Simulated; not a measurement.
Convergence test: the density cutoff is varied and all else is held.
BaTiO3 (R3m, 5 atoms in the cell); DFT LDA, scalar-relativistic, plane waves, PAW; cutoff 420 eV, 6×6×6 k-mesh, Gaussian smearing of 0.02 eV.
ΔE is the free energy less its value at the largest setting, 3780 eV.
Dashed lines or grey bands mark the tolerance: 1 meV/atom.
The atoms sit off their equilibrium sites.
Values: 840 eV, 1260 eV, 1680 eV and 3780 eV.

How do the results converge (to 1 meV/atom)?

The free energy is within 1 meV/atom of the largest setting's value from 1260 eV on. It is off by −2.4 meV/atom at 840 eV.

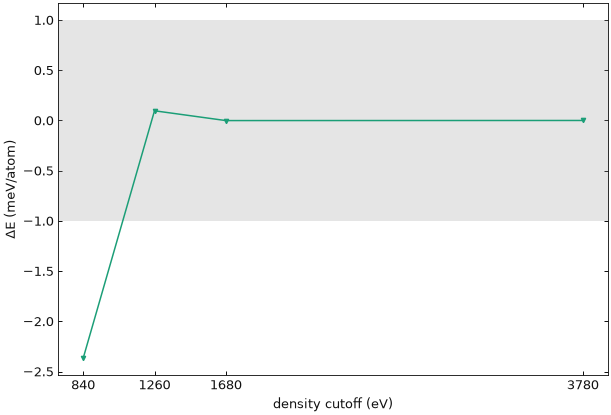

Cost: 4 timed runs behind this (LDA single point) took 5 to 7.1 s of wall time each, on one thread of Intel Xeon at 2.7 GHz or virtual AMD Turin (Zen 5). Shared hosts; development build.
